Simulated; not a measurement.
# TiAl3: 7 runs along one coordinate

System: TiAl3 (Pm, 4 atoms in the cell).
Method: DFT PBEsol, scalar-relativistic, plane waves, PAW, no spin polarisation.

The 7 runs differ only in the geometry, by a shift of atoms along one path in a fixed cell. The shift s is measured from run 4: Ti1 moves along the Cartesian direction (1.00, 0.00, 0.00). The structure derives from a Materials Project entry.

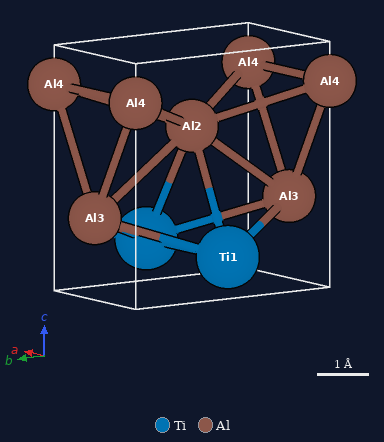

Figure 1. The structure of run 4 (ball-and-stick view of the cell of the calculation, seen at an oblique angle; atoms are numbered from 1 in the order of the input). An atom can appear more than once, as a periodic image.

## Input of run 4
```yaml
crystal:
  lattice:
    - [2.7813912058, 0.0, 0.0]
    - [0.0, 4.6710700323, 0.0]
    - [0.0, 0.0, 4.8934030395]
  atoms:
    - { symbol: Ti, position: [0.0606890536, 0.5, 0.1631682049] }
    - { symbol: Al, position: [0.5, 0.5, 0.664046524] }
    - { symbol: Al, position: [0.5, 0.0, 0.3331101826] }
    - { symbol: Al, position: [0.0, 0.0, 0.8396740885] }
basis:
  ecutwfc: 420
kpoints:
  mp_grid: { grid: [18, 10, 10] }
hamiltonian:
  xc: pbesol
scf:
  occupations: { method: gaussian, width: 0.15 }
output:
  forces: true
  stress: true
  eigenvalues: true
```

Command:
```bash
dft run input.yaml --threads 1 --pin off --max-ram 2560MiB --backend cpu --events-out ev --progress --plain --runs-dir out
```

Run 3 differs from it as follows:
```diff
-    - { symbol: Ti, position: [0.0606890536, 0.5, 0.1631682049] }
+    - { symbol: Ti, position: [0.0404473847, 0.5, 0.1631682049] }
```

## Results, with one run withheld

| run | shift s of Ti1 (Å) | free energy per atom, from the lowest run given (meV) | pressure (GPa) | force along the path (eV/Å) |
| --- | --- | --- | --- | --- |
| 1 | −0.6188 | 95.04 | 2.07 | 1.841 |
| 2 | −0.3938 | 12.75 | 0.57 | 1.029 |
| 3 | −0.0563 | ? | ? | ? |
| 4 | 0.0000 | 0.00 | 0.33 | −0.784 |
| 5 | 0.1125 | 28.89 | 0.87 | −1.262 |
| 6 | 0.1687 | 48.15 | 1.22 | −1.477 |
| 7 | 0.2250 | 70.33 | 1.63 | −1.671 |

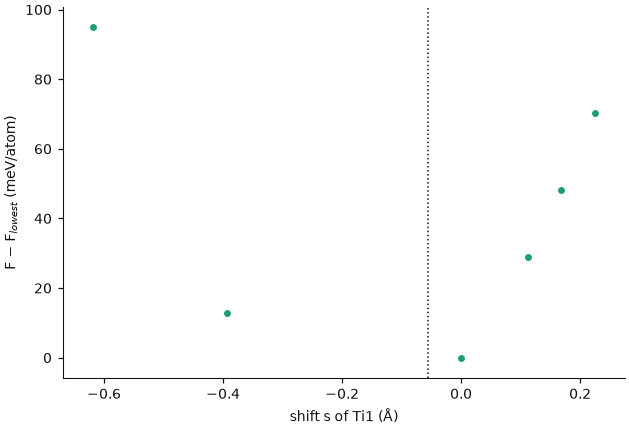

Figure 2. Free energy per atom of the runs given; the dotted line marks run 3.

Fit the runs given and predict run 3.

A cubic polynomial in the coordinate, fitted to the 6 runs given, misses them by at most 0.47 meV per atom. With x = s + 0.0844, it reads F = −11.28 + 92.48 x + 553.11 x² + 14.27 x³ (meV per atom). At run 3 it gives −8.24 meV per atom, and the run itself gives −9.24. The slope of the fit gives a force −dF/ds of −0.494 eV/Å along the path (summed over the atoms that move), and the printed forces give −0.528 eV/Å. The fit has its minimum at s = −0.1683 Å.

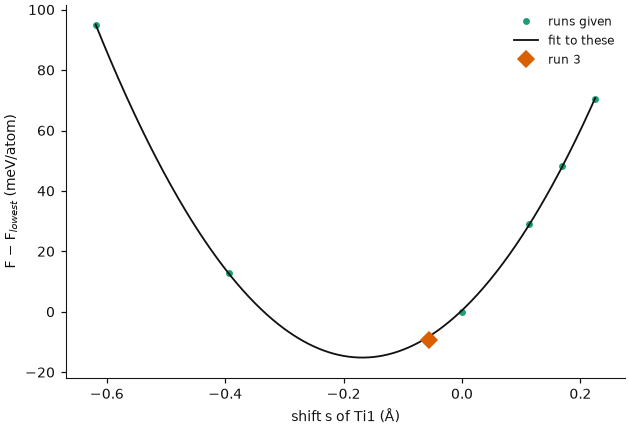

Figure 3. The fit and the withheld run.

## Output, shortened to warnings, some set-up lines, iterations and results (run 3)
```
Basis set: ecut = 420 eV, 1243 PW (Γ), exchange–correlation on 40×64×72 points (8 copies of the dense FFT grid, shifted against one another)
Symmetry: 2 space group operations
k-points: 552 of 1800 (time reversal used)
Initial density: superposition of atomic densities (neutral atoms: chi_scale 0, normalization atom), corrected by the library's trained network
[...]
SCF iter   1: F=—  HF=-4048.509773 eV  |F-HF|=—  |Δ(HF+E_count)|=         —  Δρ=4.44e-3  dr2=1.58e-2  ethr=1.77e-3  ⟨swp⟩=5.4  Hψ=47320  notcnv=0
SCF iter   2: F=—  HF=-4048.507212 eV  |F-HF|=—  |Δ(HF+E_count)|=   2.56e-3  Δρ=2.14e-3  dr2=4.19e-3  ethr=7.51e-5  ⟨swp⟩=1.0  Hψ=12696  notcnv=0
SCF iter   3: F=—  HF=-4048.506297 eV  |F-HF|=—  |Δ(HF+E_count)|=   9.15e-4  Δρ=3.51e-4  dr2=1.47e-4  ethr=1.99e-5  ⟨swp⟩=2.3  Hψ=10851  notcnv=0
SCF iter   4: F=—  HF=-4048.506260 eV  |F-HF|=—  |Δ(HF+E_count)|=   3.63e-5  Δρ=4.47e-5  dr2=1.36e-6  ethr=7.01e-7  ⟨swp⟩=2.1  Hψ=11092  notcnv=0
SCF iter   5: F=—  HF=-4048.506266 eV  |F-HF|=—  |Δ(HF+E_count)|=   5.66e-6  Δρ=1.12e-5  dr2=8.77e-8  ethr=6.49e-9  ⟨swp⟩=2.0  Hψ=11924  notcnv=0
SCF iter   6: F=-4048.506266 eV  HF=-4048.506266 eV  |F-HF|=3.91e-9  |Δ(HF+E_count)|=   2.30e-8  Δρ=3.52e-6  dr2=5.20e-9  ethr=4.18e-10  ⟨swp⟩=2.1  Hψ=31267  notcnv=0
SCF 1 converged in 6 iterations: F = -4048.506266 eV  dr2 = 5.20e-9
SCF converged after 6 iterations
Free energy (F): -4048.506266 eV
Harris-Foulkes:  -4048.506266 eV  (|F-HF|=3.91e-9)
Internal energy: -4048.476302 eV  (E = F + TS)
E sigma→0 (E₀):  -4048.491284 eV
Entropy (-TS):   -0.029965 eV (-7.491 meV/atom)
Fermi energy:    9.538862 eV
--- Per-component energies (eV) ---
  E_band       = -151.789503
  E_kinetic    = 343.822230
  E_local      = -1288.941622  (includes V_loc(G=0)·N_el)
  E_nonlocal   = 41.604520
  E_hartree    = 572.360825
  E_xc         = -216.167497
  E_vxc        = -210.602710  (∫ρ·V_xc dr)
  E_paw        = -2387.517225  (= ΣΔE_a)
  E_vpaw       = -182.394033  (= ΣTr[D̂ρ^β])
  E_aug_tail   = 0.000109  (compensation charges beyond the density's cutoff)
  E_ewald      = -1113.834444
  E_core_change = 0.196801  (= ΣΔE_core)
  E_smearing   = -0.029965  (= −TS)
  E_closure    = -0.000000  (closes the sum)
  Σ components = -4048.506266   (vs F -4048.506266, Δ=0.00e0)
--- Forces (eV/Å), atoms counted from 1 ---
  atom   1  Ti    -0.52802985     0.00000000    -0.03139999
  atom   2  Al     0.30433861     0.00000000    -0.00721229
  atom   3  Al     0.26470352     0.00000000     0.02039896
  atom   4  Al    -0.04101987     0.00000000     0.01819168
  max |Σ_I F_I| component: 2.17e-5 eV/Å
--- Stress (GPa, compression-positive) ---
       -0.076095       0.000000       0.699852
        0.000000       0.148517       0.000000
        0.699852       0.000000       0.395459
  P = ⅓ Tr σ = 0.1560 GPa (1.560 kbar)
```

Run times: 7 timed runs behind this (PBEsol single point; inputs of 4 atoms) needed 33 to 47 s of wall time each (median 42 s), on one thread of Intel Xeon Platinum 8488C (Sapphire Rapids). The hosts were shared, and the program was a development build.
